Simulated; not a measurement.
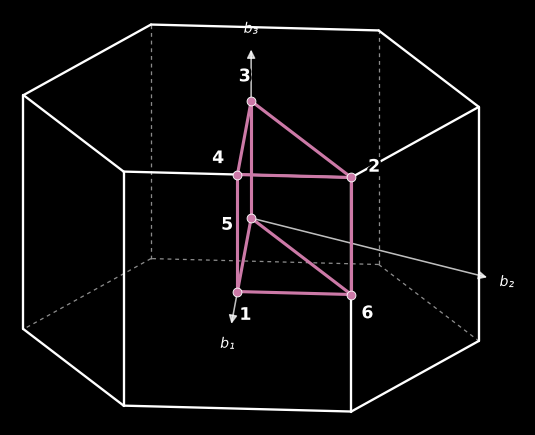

For BaH2, the input geometry of an electronic-structure calculation (not necessarily at equilibrium): the first Brillouin zone of a primitive hexagonal lattice (hP; extended symbol hP2) is drawn with its special points numbered. The drawing is computed from the coordinates (standard cell, symmetry found to 0.002 Å).

a = 4.462 Å, b = 4.462 Å, c = 6.055 Å, α = 90.00°, β = 90.00°, γ = 120.00°.

Labels and path follow the convention of Hinuma et al. (2017), as computed by seekpath; the arrows show the directions of the reciprocal primitive vectors b₁, b₂, b₃, in which coordinates are given.

**Which special point is each number?**

| no. | label | coordinates |
| --- | --- | --- |
| 1 | M | (1/2, 0, 0) |
| 2 | H | (1/3, 1/3, 1/2) |
| 3 | A | (0, 0, 1/2) |
| 4 | L | (1/2, 0, 1/2) |
| 5 | Γ | (0, 0, 0) |
| 6 | K | (1/3, 1/3, 0) |

Cost: the PBE single point behind this (18 atoms in its input) took 2.2 s (wall time) on 4 threads of Intel Xeon 6975P-C (Granite Rapids), with a peak memory of 0.68 GiB. The host was shared, so the time is rough. The program was a development build.
